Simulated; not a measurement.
## Single-point calculation of C$_{24}$Cl (part 1 of 3)

- system: C$_{24}$Cl (slab, 25 atoms in the cell)
- method: DFT PBE+D3(BJ), scalar-relativistic, plane waves, PAW, PAW set soft_1, spin-polarised

The structure derives from an entry of the Crystallography Open Database. Figures and captions count atoms from 1; the log counts them from 0 in places.

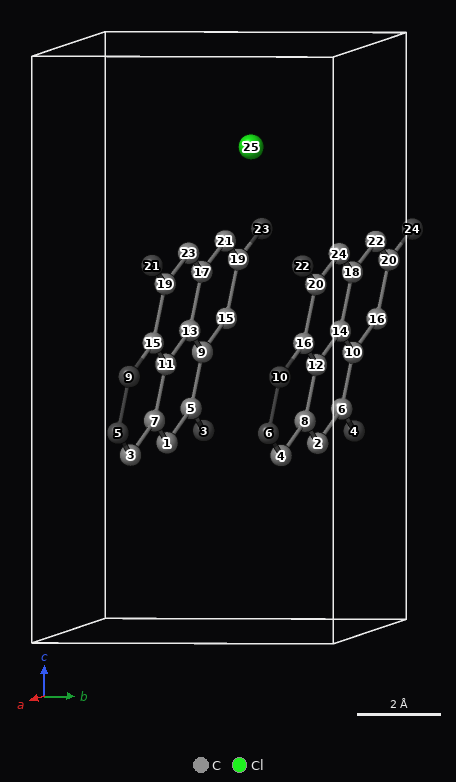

The input geometry (ball-and-stick view of the cell of the calculation, with the vacuum cut short, seen slightly off an axis; neighbours outside the cell are drawn fainter; atoms are numbered from 1 in the order of the input). An atom can appear more than once, as a periodic image.

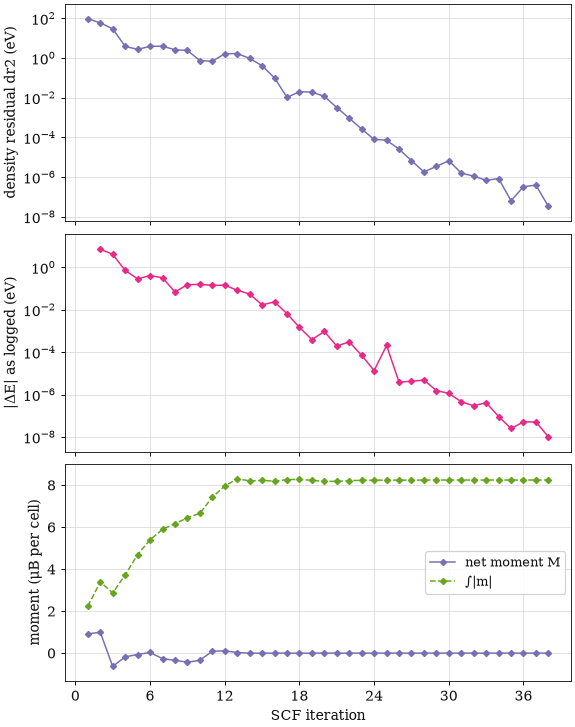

Convergence of the self-consistent field: density residual dr2, size of the energy change and magnetic moment against the SCF iteration. The residual falls unevenly and jumps up by a factor of two or more 2 times on the way down. The net moment goes from 0.9 to 0.0 μB per cell, with excursions between −0.6 and 1.0 on the way.

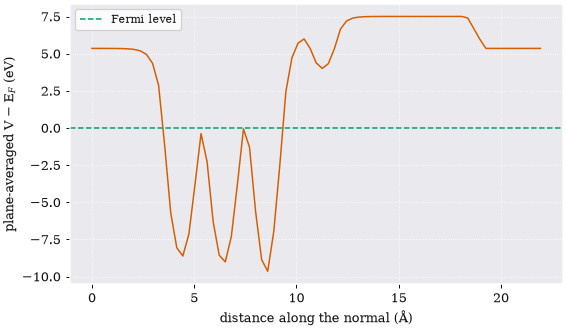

Plane average of the electrostatic potential energy of an electron across the cell, from the Fermi level. The vacuum level lies 7.51 eV above the Fermi level on the upper side and 5.36 eV on the lower.

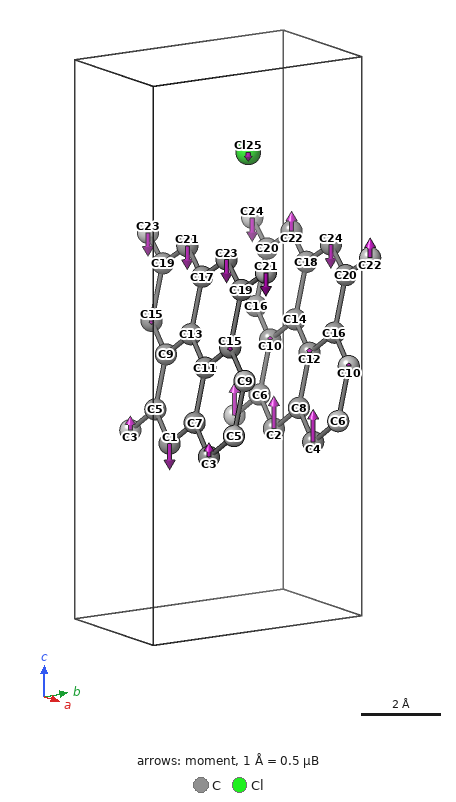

Magnetic moments of the sites as pink arrows (ball-and-stick view of the cell of the calculation, with the vacuum cut short, seen slightly off an axis; neighbours outside the cell are drawn fainter; atoms are numbered from 1 in the order of the input); small moments hardly show. The run is collinear, so the axis drawn is arbitrary. Site moments: C2, C4 (0.43 μB); C1 (−0.35 μB); C21, C23, C24 (−0.31 μB); C22 (0.27 μB); C3 (0.19 μB); Cl25 (−0.12 μB); C12 (0.07 μB), among others. They are counted near the atoms and needn't add up to the moment of the cell.

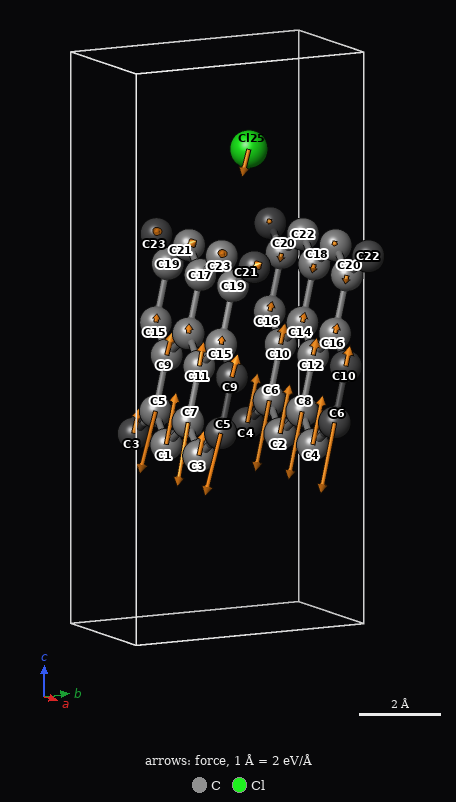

Forces on the atoms as orange arrows (ball-and-stick view of the cell of the calculation, with the vacuum cut short, seen slightly off an axis; neighbours outside the cell are drawn fainter; atoms are numbered from 1 in the order of the input); the smallest are left out. The largest act on C6 (3.66 eV/Å); C8 (3.51 eV/Å); C5, C7 (3.30 eV/Å); C1 (2.69 eV/Å), among others. The geometry is not a stationary point of this energy.

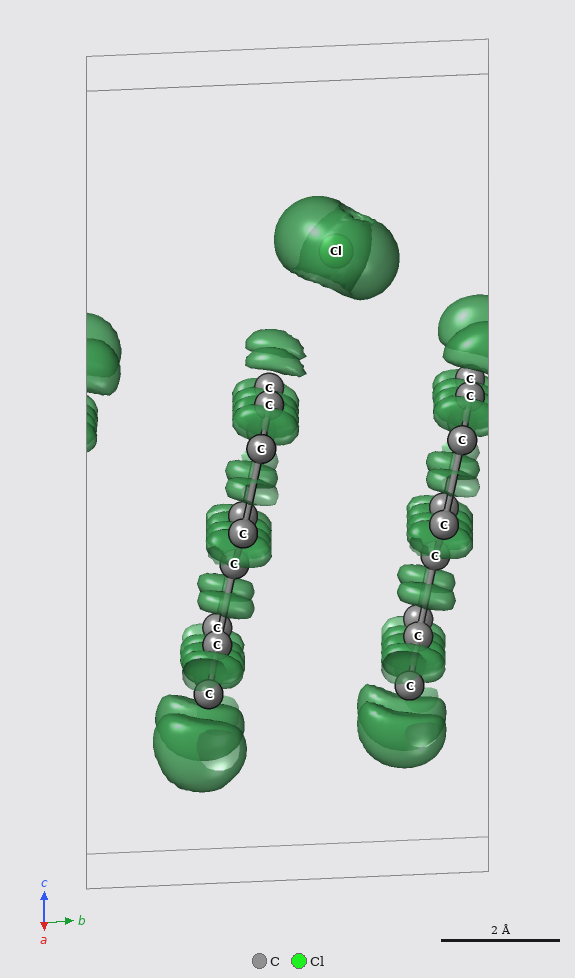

Isosurface of the electron localisation function at 0.85 (green), seen at an oblique angle. Only the valence region is drawn (cores and ρ < 0.01 e/Å³ removed). Sticks mark near contacts. Values along some short contacts: In a PAW calculation such maps are meaningful between the atoms, not at the nuclei.

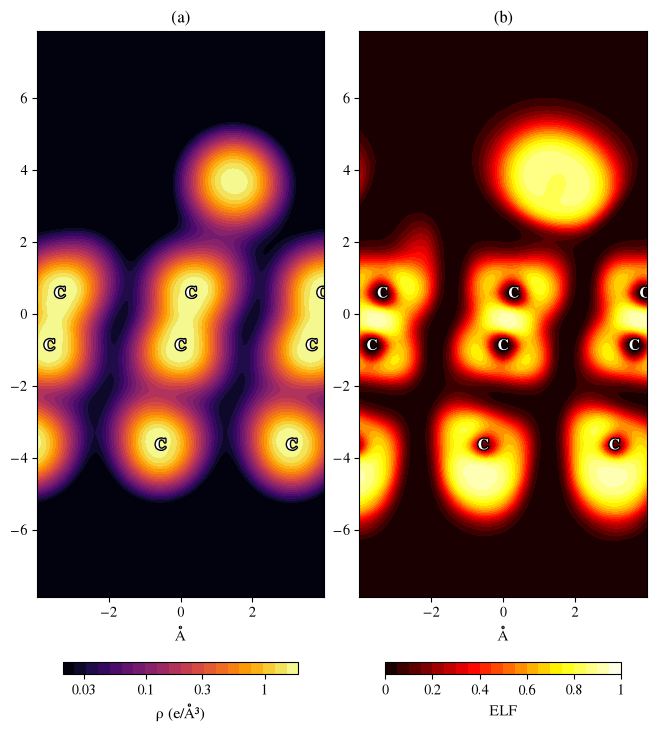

(a) valence electron density; (b) ELF on the (100) plane of the calculation cell, a cut from vacuum to vacuum. Atoms in the plane: C. The density dies away to nearly zero in the vacuum.

The input that produced these results follows, with the program's output.

### The input
```yaml
crystal:
  lattice:
    - [4.9299148964, 0.0, 0.0]
    - [-2.4649574482, 6.8655575602, 0.0]
    - [0.0, 0.0, 22.2276622644]
  atoms:
    - { symbol: C, position: [0.4018120009, 0.3036240018, 0.1799559464] }
    - { symbol: C, position: [0.4018120009, 0.8036240018, 0.1799559464] }
    - { symbol: C, position: [0.9018120009, 0.3036240018, 0.1799559464] }
    - { symbol: C, position: [0.9018120009, 0.8036240018, 0.1799559464] }
    - { symbol: C, position: [0.1626401228, 0.3252802456, 0.2112622584] }
    - { symbol: C, position: [0.1626401228, 0.8252802456, 0.2112622584] }
    - { symbol: C, position: [0.6626401228, 0.3252802456, 0.2112622584] }
    - { symbol: C, position: [0.6626401228, 0.8252802456, 0.2112622584] }
    - { symbol: C, position: [0.1840380628, 0.3680761257, 0.2739086929] }
    - { symbol: C, position: [0.1840380628, 0.8680761256, 0.2739086929] }
    - { symbol: C, position: [0.6840380628, 0.3680761257, 0.2739086929] }
    - { symbol: C, position: [0.6840380628, 0.8680761256, 0.2739086929] }
    - { symbol: C, position: [0.4447372324, 0.3894666362, 0.3044210713] }
    - { symbol: C, position: [0.4447372324, 0.8894666362, 0.3044210713] }
    - { symbol: C, position: [0.9447372324, 0.3894666362, 0.3044210713] }
    - { symbol: C, position: [0.9447372324, 0.8894666362, 0.3044210713] }
    - { symbol: C, position: [0.4674579614, 0.4348943234, 0.3699089568] }
    - { symbol: C, position: [0.4674579614, 0.9348943234, 0.3699089568] }
    - { symbol: C, position: [0.9674579614, 0.4348943234, 0.3699089568] }
    - { symbol: C, position: [0.9674579614, 0.9348943234, 0.3699089568] }
    - { symbol: C, position: [0.2271533028, 0.4542694799, 0.3971475794] }
    - { symbol: C, position: [0.2271533028, 0.9542694799, 0.3971475794] }
    - { symbol: C, position: [0.7271533028, 0.4542694799, 0.3971475794] }
    - { symbol: C, position: [0.7271533028, 0.9542694799, 0.3971475794] }
    - { symbol: Cl, position: [0.5604866361, 0.6209361466, 0.5096200459], spin: 1.0 }
basis:
  ecutwfc: 420
kpoints:
  mp_grid: { grid: [6, 4, 1] }
hamiltonian:
  xc: pbe
  pseudopotentials: { kind: paw, paw: { folder: soft_1 } }
  dispersion: d3bj
scf:
  occupations: { method: gaussian, width: 0.05 }
output:
  forces: true
  eigenvalues: true
  populations: true
  write_density: true
  write_potential: true
  elf: true
  volumetric_format: npy
magnetization:
  spin_polarized: true
efield:
  axis: 3
  dipole_correction: true
  ramp_width: 0.04
```

Launched with:
```bash
dft run input.yaml --threads 4 --pin off --max-ram 12288MiB --backend cpu --events-out ev --progress --plain --runs-dir out
```

### What the program printed
```
Warning: at least one further symmetry operation maps every atom of the structure, as the run holds it, onto an atom to within 2.50e-5 (fractional), and is not used: no operation is sought that the atoms, as the run holds them, miss by more than 2.00e-5, twice crystal.symmetry.tolerance (1.0e-5). The run uses 1 unitary operations. The run imposes no operation that its atoms and lattice do not hold. Figures that only the operations left out would make equal are not made equal, and some can differ by far more than the structure misses those operations by: interpolated phonon frequencies and what the tetrahedron methods give by atom among them (crystal.symmetry.tolerance lists what is known). If the more symmetric structure is meant (of a frozen-density pass: in the run whose state it reads), write the positions to more decimals or symmetrise them. If the atoms are displaced on purpose, the operation is rightly left out
Engine: dft, aarch64-unknown-linux-gnu
Pseudopotentials: kind: paw
Pseudopotential: C, paw, valence charge 4, recommended cutoff 420 eV (normal), [file]
Pseudopotential: Cl, paw, valence charge 7, recommended cutoff 420 eV (normal), [file]
Functional definition: PBE
  parameter kappa = 0.804
  parameter beta = 0.06672455060314922
  exchange = pbe_x(kappa = kappa, mu = beta*pi^2/3)
  correlation = pbe_c(beta = beta)
Crystal: 25 atoms, lattice volume = 752.331 Å³
Basis set: ecut = 420 eV, 14697 PW (Γ), exchange–correlation on 72×100×300 points (8 copies of the dense FFT grid, shifted against one another)
Bands: 77, of which v1, the nominal top of the filled ones, is band 52 counted from 1 (51 counted from 0)
Symmetry: 1 space group operations
k-points: 14 of 24 (time reversal used)
Non-local potential: C, projectors of the file, l = 0: 2, l = 1: 2, l = 2: 1
Non-local potential: Cl, projectors of the file, l = 0: 2, l = 1: 2, l = 2: 1
PAW form: soft (Blöchl's): semilocal exchange-correlation on the pseudo side does not see the compensation charge
PAW one-centre angular grid: C, 110 points (default); XC on 64 Gauss nodes
PAW one-centre angular grid: Cl, 110 points (default); XC on 64 Gauss nodes
Starting moments: Σ|m| = 1 μB on 1 of 25 sites
Initial wavefunctions: pseudopotential atomic-orbital guess
Functional: x = pbe(κ = 0.804, μ = 0.2195149727645171), c = pbe(β = 0.06672455060314922)
```

A run of the PBE+D3(BJ) single point behind this (25 atoms in its input) took 2.1 min on 4 threads of Arm Neoverse V2, with a peak memory of 2.1 GiB. The host was shared with other jobs. The program was a development build.
